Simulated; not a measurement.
**Geometry relaxation of GaN**

GaN (Fm-3m, 2 atoms in the cell), computed with DFT PBE, scalar-relativistic, plane waves, PAW, no spin polarisation.

The structure derives from a Materials Project entry.

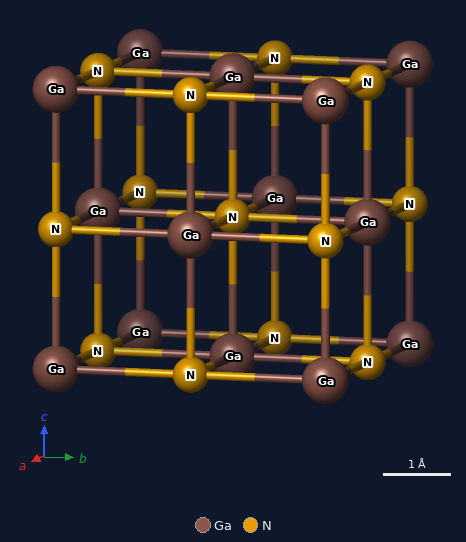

Figure 1. The input geometry (ball-and-stick view of the cell 4 times as large as that of the calculation, set on its symmetry axes, seen slightly off an axis).

## Key numbers

| quantity | value |
| --- | --- |
| outcome | converged |
| space group (tolerance 0.01 Å) | Fm-3m (225) |
| electrons treated | 18 |
| free energy | −4166.9631 eV |
| Fermi energy | 12.875 eV |
| gap on the k-point mesh | 0.42 eV |
| pressure | −0.01 GPa |
| final volume | 19.44 Å³ |
| largest force (length of the vector) at the end | under 0.001 eV/Å |
| final cell | a = 3.018 Å, b = 3.018 Å, c = 3.018 Å, α = 60.00°, β = 60.00°, γ = 60.00° |
| hardware | 2 threads of Arm Neoverse V1, 24 GiB of memory available, shared host |
| wall time | 4.6 s (CPU time 8.8 s) |
| peak memory | 0.32 GiB |

## Input file
```yaml
crystal:
  lattice:
    - [0.0, 2.135235, 2.135235]
    - [2.135235, 0.0, 2.135235]
    - [2.135235, 2.135235, 0.0]
  atoms:
    - { symbol: Ga, position: [0.0, 0.0, 0.0] }
    - { symbol: "N", position: [0.5, 0.5, 0.5] }
basis:
  ecutwfc: 420
kpoints:
  mp_grid: { grid: [14, 14, 14] }
hamiltonian:
  xc: pbe
scf:
  occupations: { method: gaussian, width: 0.02 }
output:
  forces: true
  stress: true
  eigenvalues: true
  write_density: true
  write_potential: true
  elf: true
  volumetric_format: npy
relax:
  adjacent_minimum: "off"
  f_tol: 0.005
  max_steps: 80
  cell: { stress_tol: 0.05 }
```

Launch command:
```bash
dft run input.yaml --threads 2 --pin off --max-ram 5120MiB --backend cpu --events-out ev --progress --plain --runs-dir out
```

## What the program printed
```
Engine: dft, aarch64-unknown-linux-gnu
Pseudopotentials: kind: paw
Pseudopotential: Ga, paw, valence charge 13, recommended cutoff 420 eV (normal), Ga.paw
Pseudopotential: N, paw, valence charge 5, recommended cutoff 420 eV (normal), N.paw
Functional definition: PBE
  parameter kappa = 0.804
  parameter beta = 0.06672455060314922
  exchange = pbe_x(kappa = kappa, mu = beta*pi^2/3)
  correlation = pbe_c(beta = beta)
Crystal: 2 atoms, lattice volume = 19.470 Å³
Basis set: ecut = 420 eV, 339 PW (Γ), exchange–correlation on 48×48×48 points (8 copies of the dense FFT grid, shifted against one another)
Bands: 13, of which v1, the nominal top of the filled ones, is band 9 counted from 1 (8 counted from 0)
Symmetry: 48 space group operations
Space group: Fm-3m (ITA 225), of the structure as read, at distance tolerance 2.7e-5 Å
k-points: 104 of 2744
Non-local potential: Ga, projectors of the file, l = 0: 2, l = 1: 2, l = 2: 3, l = 3: 1
Non-local potential: N, projectors of the file, l = 0: 2, l = 1: 2, l = 2: 1
PAW form: soft (Blöchl's): semilocal exchange-correlation on the pseudo side does not see the compensation charge
PAW one-centre angular grid: Ga, 590 points (default); XC on 64 Gauss nodes
PAW one-centre angular grid: N, 110 points (default); XC on 64 Gauss nodes
Initial density: superposition of atomic densities (neutral atoms: chi_scale 0, normalization atom), corrected by the library's trained network
Initial wavefunctions: pseudopotential atomic-orbital guess
Functional: x = pbe(κ = 0.804, μ = 0.2195149727645171), c = pbe(β = 0.06672455060314922)
SCF iter   1: F=—  HF=-4166.963004 eV  |F-HF|=—  |Δ(HF+E_count)|=         —  Δρ=2.39e-3  dr2=3.85e-4  ethr=1.77e-3  ⟨swp⟩=4.6  Hψ=7033  notcnv=0
preconditioner: auto → none  [insulator: Δε(μ)=0.411 eV  Ē_g=19.091 eV  σ=0.020 eV  W_gap=1.00  n_scr=8 (ndim 8)  ℏωp=35.7 eV  f_vac=0.000  D(μ)=0.00/eV (n_scr^D=0)  ε∞_Penn≈4.5]
SCF iter   2: F=—  HF=-4166.963008 eV  |F-HF|=—  |Δ(HF+E_count)|=   4.25e-6  Δρ=1.19e-3  dr2=8.45e-5  ethr=2.14e-6  ⟨swp⟩=2.1  Hψ=2997  notcnv=0
SCF iter   3: F=—  HF=-4166.963064 eV  |F-HF|=—  |Δ(HF+E_count)|=   5.58e-5  Δρ=1.04e-4  dr2=8.17e-7  ethr=4.69e-7  ⟨swp⟩=2.0  Hψ=2285  notcnv=0
SCF iter   4: F=—  HF=-4166.963064 eV  |F-HF|=—  |Δ(HF+E_count)|=   1.34e-7  Δρ=3.51e-5  dr2=1.32e-7  ethr=4.54e-9  ⟨swp⟩=2.0  Hψ=2243  notcnv=0
iter 5 did not close the SCF: its close was put off for the readings that it lacked (scf_convergence_deferred on its scf_iter line)
SCF iter   5: F=-4166.963064 eV  HF=-4166.963064 eV  |F-HF|=1.54e-9  |Δ(HF+E_count)|=   1.19e-7  Δρ=9.98e-6  dr2=7.54e-9  ethr=7.35e-10  ⟨swp⟩=2.1  Hψ=2255  notcnv=0
SCF iter   6: F=-4166.963064 eV  HF=-4166.963064 eV  |F-HF|=1.29e-10  |Δ(HF+E_count)|=   3.28e-9  Δρ=1.21e-6  dr2=1.28e-10  ethr=4.19e-11  ⟨swp⟩=4.0  Hψ=6738  notcnv=0
SCF 1 converged in 6 iterations: F = -4166.963064 eV  dr2 = 1.28e-10
  greatest PAW one-centre occupation: 0.997 electrons in one spin orbital (limit 2), on the Ga atom at site 0 (counted from 0), in its partial waves of l = 2
relax step   1: F+E_penalty+E_count = -4166.96306397 eV  Δ(F+E_penalty+E_count) = +0.000e0 eV  max|allowed force component| = 5.736e-30 eV/Å  Δτ_max = 0.0000 Å  P = -0.331 GPa  Ω = 19.470 Å³  (6 SCF iters, dr2 threshold 1.00e-7 eV, accepted)
Crystal: 2 atoms, lattice volume = 19.451 Å³
Initial density: handed on by an earlier stage of this run
Initial wavefunctions: those handed on with the density
iter 1 solved again at ethr=4.48e-8 eV; its pass at ethr=3.10e-3 eV (dr2=8.07e-6 eV) is discarded
SCF iter   1: F=—  HF=-4166.963169 eV  |F-HF|=—  |Δ(HF+E_count)|=         —  Δρ=2.04e-4  dr2=7.96e-6  ethr=4.48e-8  ⟨swp⟩=2.0  Hψ=7716  notcnv=0
preconditioner: auto → none  [insulator: Δε(μ)=0.415 eV  Ē_g=19.108 eV  σ=0.020 eV  W_gap=1.00  n_scr=8 (ndim 8)  ℏωp=35.7 eV  f_vac=0.000  D(μ)=0.00/eV (n_scr^D=0)  ε∞_Penn≈4.5]
SCF iter   2: F=—  HF=-4166.963166 eV  |F-HF|=—  |Δ(HF+E_count)|=   2.29e-6  Δρ=7.66e-5  dr2=1.29e-6  ethr=4.42e-8  ⟨swp⟩=1.8  Hψ=1688  notcnv=0
iter 3 did not close the SCF: its close was put off for the readings that it lacked (scf_convergence_deferred on its scf_iter line)
SCF iter   3: F=-4166.963166 eV  HF=-4166.963166 eV  |F-HF|=6.36e-8  |Δ(HF+E_count)|=   2.94e-7  Δρ=1.96e-5  dr2=3.02e-8  ethr=7.18e-9  ⟨swp⟩=2.5  Hψ=1949  notcnv=0
iter 4 did not close the SCF: its close was put off for the readings that it lacked (scf_convergence_deferred on its scf_iter line)
SCF iter   4: F=-4166.963166 eV  HF=-4166.963166 eV  |F-HF|=1.16e-10  |Δ(HF+E_count)|=   2.54e-8  Δρ=5.82e-6  dr2=2.84e-9  ethr=1.68e-10  ⟨swp⟩=2.1  Hψ=2104  notcnv=0
iter 5 did not close the SCF: its close was put off for the readings that it lacked (scf_convergence_deferred on its scf_iter line)
SCF iter   5: F=-4166.963166 eV  HF=-4166.963166 eV  |F-HF|=3.64e-12  |Δ(HF+E_count)|=  4.07e-10  Δρ=3.83e-7  dr2=1.03e-11  ethr=1.58e-11  ⟨swp⟩=2.2  Hψ=2162  notcnv=0
SCF iter   6: F=-4166.963166 eV  HF=-4166.963166 eV  |F-HF|=0.00e0  |Δ(HF+E_count)|=  8.19e-12  Δρ=2.91e-8  dr2=3.24e-14  ethr=1.00e-12  ⟨swp⟩=4.0  Hψ=5778  notcnv=0
SCF 2 converged in 6 iterations: F = -4166.963166 eV  dr2 = 3.24e-14
relax step   2: F+E_penalty+E_count = -4166.96316606 eV  Δ(F+E_penalty+E_count) = -1.021e-4 eV  max|allowed force component| = 3.788e-30 eV/Å  Δτ_max = 0.0000 Å  P = -0.117 GPa  Ω = 19.451 Å³  energy of the carried Pulay correction = +7.478e-5 eV  (6 SCF iters, dr2 threshold 2.00e-7 eV, accepted)
Crystal: 2 atoms, lattice volume = 19.440 Å³
iter 1 solved again at ethr=1.35e-8 eV; its pass at ethr=3.10e-3 eV (dr2=2.42e-6 eV) is discarded
SCF iter   1: F=—  HF=-4166.963212 eV  |F-HF|=—  |Δ(HF+E_count)|=         —  Δρ=1.12e-4  dr2=2.39e-6  ethr=1.35e-8  ⟨swp⟩=2.1  Hψ=7725  notcnv=0
preconditioner: auto → none  [insulator: Δε(μ)=0.417 eV  Ē_g=19.112 eV  σ=0.020 eV  W_gap=1.00  n_scr=8 (ndim 8)  ℏωp=35.7 eV  f_vac=0.000  D(μ)=0.00/eV (n_scr^D=0)  ε∞_Penn≈4.5]
SCF iter   2: F=—  HF=-4166.963211 eV  |F-HF|=—  |Δ(HF+E_count)|=   9.76e-7  Δρ=4.20e-5  dr2=3.88e-7  ethr=1.33e-8  ⟨swp⟩=1.8  Hψ=1687  notcnv=0
iter 3 did not close the SCF: its close was put off for the readings that it lacked (scf_convergence_deferred on its scf_iter line)
SCF iter   3: F=-4166.963211 eV  HF=-4166.963211 eV  |F-HF|=1.87e-8  |Δ(HF+E_count)|=   8.77e-8  Δρ=1.07e-5  dr2=8.96e-9  ethr=2.15e-9  ⟨swp⟩=2.4  Hψ=1926  notcnv=0
iter 4 did not close the SCF: its close was put off for the readings that it lacked (scf_convergence_deferred on its scf_iter line)
SCF iter   4: F=-4166.963211 eV  HF=-4166.963211 eV  |F-HF|=3.27e-11  |Δ(HF+E_count)|=   7.49e-9  Δρ=3.17e-6  dr2=8.48e-10  ethr=4.98e-11  ⟨swp⟩=2.1  Hψ=2081  notcnv=0
iter 5 did not close the SCF: its close was put off for the readings that it lacked (scf_convergence_deferred on its scf_iter line)
SCF iter   5: F=-4166.963211 eV  HF=-4166.963211 eV  |F-HF|=9.09e-13  |Δ(HF+E_count)|=  1.47e-10  Δρ=2.17e-7  dr2=3.31e-12  ethr=4.71e-12  ⟨swp⟩=2.3  Hψ=2203  notcnv=0
SCF iter   6: F=-4166.963211 eV  HF=-4166.963211 eV  |F-HF|=0.00e0  |Δ(HF+E_count)|=  3.64e-12  Δρ=1.56e-8  dr2=9.44e-15  ethr=1.00e-12  ⟨swp⟩=3.9  Hψ=5470  notcnv=0
SCF 3 converged in 6 iterations: F = -4166.963211 eV  dr2 = 9.44e-15
relax step   3: F+E_penalty+E_count = -4166.96321084 eV  Δ(F+E_penalty+E_count) = -4.477e-5 eV  max|allowed force component| = 1.933e-29 eV/Å  Δτ_max = 0.0000 Å  P = +0.000 GPa  Ω = 19.440 Å³  energy of the carried Pulay correction = +1.157e-4 eV  (6 SCF iters, accepted)
Initial wavefunctions: pseudopotential atomic-orbital guess (no wavefunctions were taken with the density)
iter 1 solved again at ethr=7.62e-9 eV; its pass at ethr=3.10e-3 eV (dr2=1.37e-6 eV) is discarded
SCF iter   1: F=—  HF=-4166.963061 eV  |F-HF|=—  |Δ(HF+E_count)|=         —  Δρ=1.28e-5  dr2=5.45e-9  ethr=7.62e-9  ⟨swp⟩=3.1  Hψ=11116  notcnv=0
preconditioner: auto → none  [insulator: Δε(μ)=0.415 eV  Ē_g=19.112 eV  σ=0.020 eV  W_gap=1.00  n_scr=8 (ndim 8)  ℏωp=35.7 eV  f_vac=0.000  D(μ)=0.00/eV (n_scr^D=0)  ε∞_Penn≈4.5]
SCF iter   2: F=—  HF=-4166.963061 eV  |F-HF|=—  |Δ(HF+E_count)|=   4.09e-7  Δρ=6.82e-6  dr2=1.72e-9  ethr=3.03e-11  ⟨swp⟩=2.0  Hψ=2266  notcnv=0
SCF iter   3: F=—  HF=-4166.963061 eV  |F-HF|=—  |Δ(HF+E_count)|=   3.17e-9  Δρ=1.25e-6  dr2=7.76e-11  ethr=9.57e-12  ⟨swp⟩=2.0  Hψ=2288  notcnv=0
iter 4 did not close the SCF: its close was put off for the readings that it lacked (scf_convergence_deferred on its scf_iter line)
SCF iter   4: F=-4166.963061 eV  HF=-4166.963061 eV  |F-HF|=2.73e-12  |Δ(HF+E_count)|=  8.19e-12  Δρ=3.31e-7  dr2=6.20e-12  ethr=1.00e-12  ⟨swp⟩=2.1  Hψ=2285  notcnv=0
iter 5 did not close the SCF: its close was put off for the readings that it lacked (scf_convergence_deferred on its scf_iter line)
SCF iter   5: F=-4166.963061 eV  HF=-4166.963061 eV  |F-HF|=0.00e0  |Δ(HF+E_count)|=  5.46e-12  Δρ=3.72e-8  dr2=1.05e-13  ethr=1.00e-12  ⟨swp⟩=1.0  Hψ=1352  notcnv=0
iter 6 did not close the SCF: its close was put off for the readings that it lacked (scf_convergence_deferred on its scf_iter line)
SCF iter   6: F=-4166.963061 eV  HF=-4166.963061 eV  |F-HF|=1.82e-12  |Δ(HF+E_count)|=    0.00e0  Δρ=3.90e-9  dr2=1.78e-15  ethr=1.00e-12  ⟨swp⟩=1.0  Hψ=1352  notcnv=0
iter 7 did not close the SCF: its close was put off for the readings that it lacked (scf_convergence_deferred on its scf_iter line)
SCF iter   7: F=-4166.963061 eV  HF=-4166.963061 eV  |F-HF|=0.00e0  |Δ(HF+E_count)|=  9.09e-13  Δρ=7.42e-10  dr2=5.35e-17  ethr=1.00e-12  ⟨swp⟩=1.0  Hψ=1352  notcnv=0
SCF iter   8: F=-4166.963061 eV  HF=-4166.963061 eV  |F-HF|=1.82e-12  |Δ(HF+E_count)|=  1.82e-12  Δρ=1.13e-10  dr2=1.50e-18  ethr=1.00e-12  ⟨swp⟩=1.9  Hψ=3577  notcnv=0
SCF 4 converged in 8 iterations: F = -4166.963061 eV  dr2 = 1.50e-18
relax step   4: F+E_penalty+E_count = -4166.96306082 eV  Δ(F+E_penalty+E_count) = +1.500e-4 eV  max|allowed force component| = 2.860e-29 eV/Å  Δτ_max = 0.0000 Å  P = -0.007 GPa  Ω = 19.440 Å³  stress off target by 6.68e-3 GPa  SCF on the basis re-selected at this cell (its energy is not comparable with the rows above)  (8 SCF iters)
```

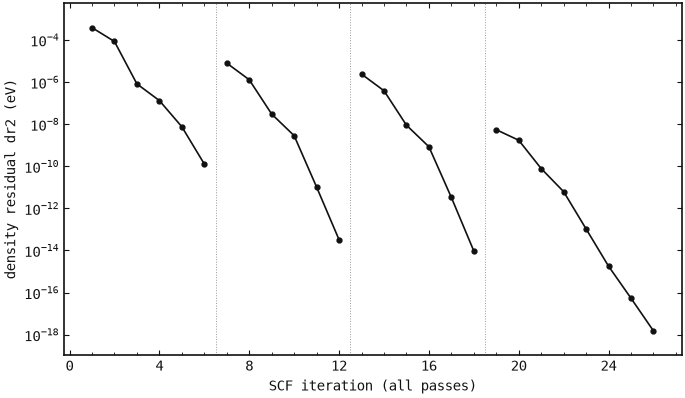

Figure 2. Convergence of the self-consistent field: density residual dr2 against the SCF iteration. The dotted lines part the SCF passes of the relaxation: geometry steps, rejected trials and re-solves on a re-selected basis. The passes take 6, 6, 6 and 8 iterations.

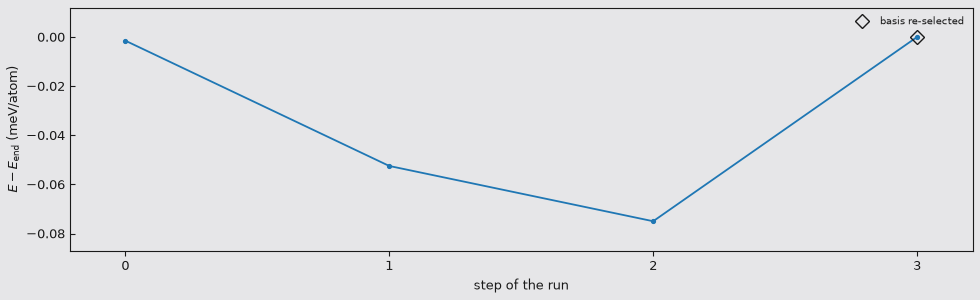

Figure 3. Progress of the relaxation, step by step (the first geometry is step 0 here and step 1 in the log). Over 2 geometry steps the energy falls by 0.1 meV per atom. All forces vanish by symmetry, so only the cell relaxes. Pressure: −0.33 GPa at the start and −0.01 GPa at the end. No atom moves by more than 0.005 Å relative to the cell. The volume changes by −0.2 %, with a = b = c 4.270 → 4.268 Å (−0.1 %). The space group stays Fm-3m (No. 225). A last SCF at the same geometry on a re-selected plane-wave basis shifts the energy by +0.1 meV per atom.

```
basis re-selected at this cell: Δ(F+E_penalty+E_count) = +1.500e-4 eV, ΔP = -0.007 GPa vs the last step (what re-selecting the basis moved, of the pressure what is left beyond the Pulay correction that the steps carried, after the strain that the cell walked since its last selection, with what the two solves' SCF thresholds leave and, on support functions, any second-order correction that the steps lacked; it is no measure of the basis error at this ecutwfc). This SCF's stress stands 6.68e-3 GPa from its target on what of the cell is left free (relax.cell.stress_tol is 5.00e-2 GPa) and its largest allowed force component is 2.86e-29 eV/Å (relax.f_tol is 5.00e-3 eV/Å): within both
SCF converged after 8 iterations
Free energy (F): -4166.963061 eV
Harris-Foulkes:  -4166.963061 eV  (|F-HF|=1.82e-12)
Internal energy: -4166.963061 eV  (E = F + TS)
E sigma→0 (E₀):  -4166.963061 eV
Fermi energy:    12.874719 eV
--- Per-component energies (eV) ---
  E_band       = 38.988141
  E_kinetic    = 246.945220
  E_local      = -1691.370585  (includes V_loc(G=0)·N_el)
  E_nonlocal   = 477.010401
  E_hartree    = 791.827642
  E_xc         = -128.145226
  E_vxc        = -133.512666  (∫ρ·V_xc dr)
  E_paw        = -2123.894301  (= ΣΔE_a)
  E_vpaw       = -443.739344  (= ΣTr[D̂ρ^β])
  E_aug_tail   = -0.000169  (compensation charges beyond the density's cutoff)
  E_ewald      = -1739.336041
  E_smearing   = -0.000000  (= −TS)
  E_closure    = 0.000000  (closes the sum)
  Σ components = -4166.963061   (vs F -4166.963061, Δ=0.00e0)
--- Forces (eV/Å), atoms counted from 1 ---
  atom   1  Ga    -0.00000000     0.00000000     0.00000000
  atom   2  N      0.00000000    -0.00000000    -0.00000000
  max |Σ_I F_I| component: 5.64e-29 eV/Å
--- Stress (GPa, compression-positive) ---
       -0.006680      -0.000000      -0.000000
       -0.000000      -0.006680      -0.000000
       -0.000000      -0.000000      -0.006680
  P = ⅓ Tr σ = -0.0067 GPa (-0.067 kbar)
--- Band table (eV; the first three rows and the last of 104) ---
  k-point 0: bands = ["-4.3425", "-1.3960", "-1.3960", "-1.3960", "-1.3080", "-1.3080", "12.1830", "12.1830", "12.1830", "14.5646", "27.1199", "27.1199", "27.1199"]
  k-point 1: bands = ["-4.2460", "-1.3995", "-1.3906", "-1.3906", "-1.3148", "-1.3148", "11.4698", "12.1920", "12.1920", "15.1717", "25.5009", "26.6850", "26.6850"]
  k-point 2: bands = ["-3.9615", "-1.4088", "-1.3874", "-1.3874", "-1.3213", "-1.3213", "10.1318", "12.2218", "12.2218", "16.1734", "23.7704", "25.5635", "25.5635"]
  k-point 103: bands = ["-2.6866", "-1.4306", "-1.3623", "-1.3391", "-1.1387", "1.3738", "7.0826", "7.9249", "8.1669", "17.2473", "22.3929", "22.6086", "23.1860"]
--- Relaxed structure (3 steps of the walk, 3 accepted, 1 SCFs on fresh bases) ---
  F+E_penalty+E_count = -4166.96306082 eV   max|allowed force component| = 2.860e-29 eV/Å   (the final SCF, on the basis selected at the relaxed cell)
  cell:  # Å, volume = 19.4399 Å³
    - [-1.1082434171547907e-33, 2.1341311776516374, 2.1341311776516374]
    - [2.1341311776516374, -6.496599341941877e-34, 2.1341311776516374]
    - [2.1341311776516374, 2.1341311776516374, -3.025377144531756e-34]
  atoms:
    - { symbol: Ga, position: [9.542385458209307e-38, -8.074326156966056e-38, -9.542385458551116e-38] }
    - { symbol: N, position: [0.49999999999999994, 0.49999999999999994, 0.49999999999999994] }
```

## Trajectory as extended XYZ (Å, eV, eV/Å), 4 frames, from step=1 to step=4
```
2
Lattice="0.0000 2.1352 2.1352 2.1352 0.0000 2.1352 2.1352 2.1352 0.0000" Properties=species:S:1:pos:R:3:forces:R:3 step=1 energy=-4166.96306 pressure_GPa=-0.33
Ga    0.0000    0.0000    0.0000    0.0000   0.0000   0.0000
N     2.1352    2.1352    2.1352    0.0000   0.0000   0.0000
2
Lattice="0.0000 2.1345 2.1345 2.1345 0.0000 2.1345 2.1345 2.1345 0.0000" Properties=species:S:1:pos:R:3:forces:R:3 step=2 energy=-4166.96317 pressure_GPa=-0.12
Ga    0.0000    0.0000    0.0000    0.0000   0.0000   0.0000
N     2.1345    2.1345    2.1345    0.0000   0.0000   0.0000
2
Lattice="0.0000 2.1341 2.1341 2.1341 0.0000 2.1341 2.1341 2.1341 0.0000" Properties=species:S:1:pos:R:3:forces:R:3 step=3 energy=-4166.96321 pressure_GPa=0.00
Ga    0.0000    0.0000    0.0000    0.0000   0.0000   0.0000
N     2.1341    2.1341    2.1341    0.0000   0.0000   0.0000
2
Lattice="0.0000 2.1341 2.1341 2.1341 0.0000 2.1341 2.1341 2.1341 0.0000" Properties=species:S:1:pos:R:3:forces:R:3 step=4 energy=-4166.96306 pressure_GPa=-0.01
Ga    0.0000    0.0000    0.0000    0.0000   0.0000   0.0000
N     2.1341    2.1341    2.1341    0.0000   0.0000   0.0000
```

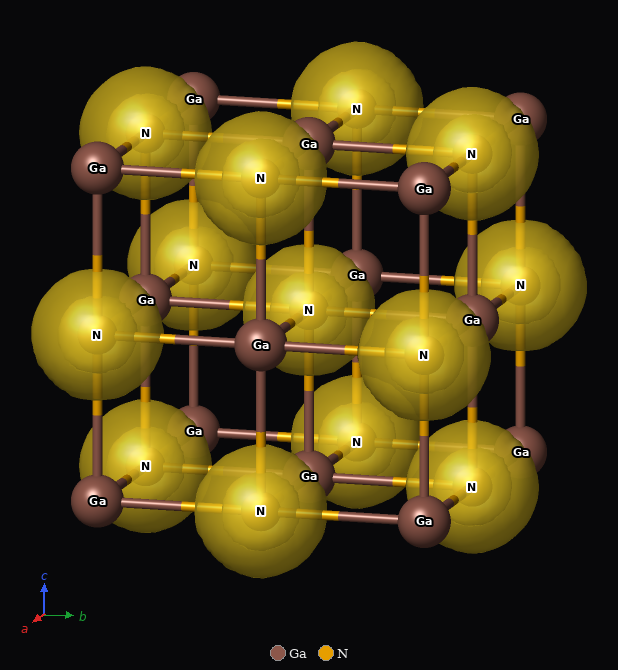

Figure 4. Isosurface of the electron localisation function at 0.75 (yellow), seen slightly off an axis. Core shells and regions of very low density are left out. Sticks mark near contacts. The outline is the cell set on symmetry axes. Values along the shortest contacts: Ga–N (2.13 Å): the ELF is about 0.35 at the midpoint. The fields are those of the smooth PAW valence density.

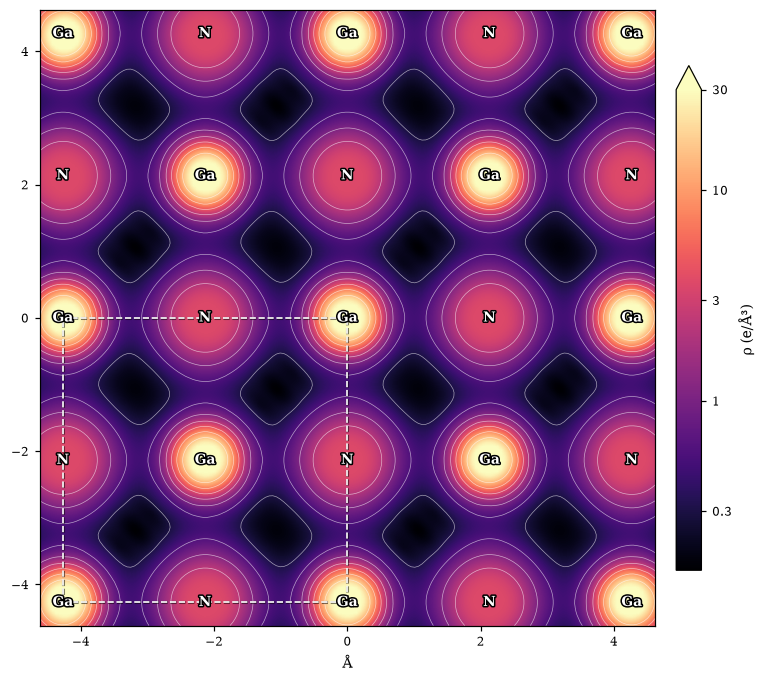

Figure 5. Valence electron density on the (100) plane of the conventional cell. The plane passes through Ga and N nuclei. Ga–N (2.13 Å): ρ is about 0.5 e/Å³ halfway. Away from the nuclei the density in this plane falls to 0.16 e/Å³ at its lowest.
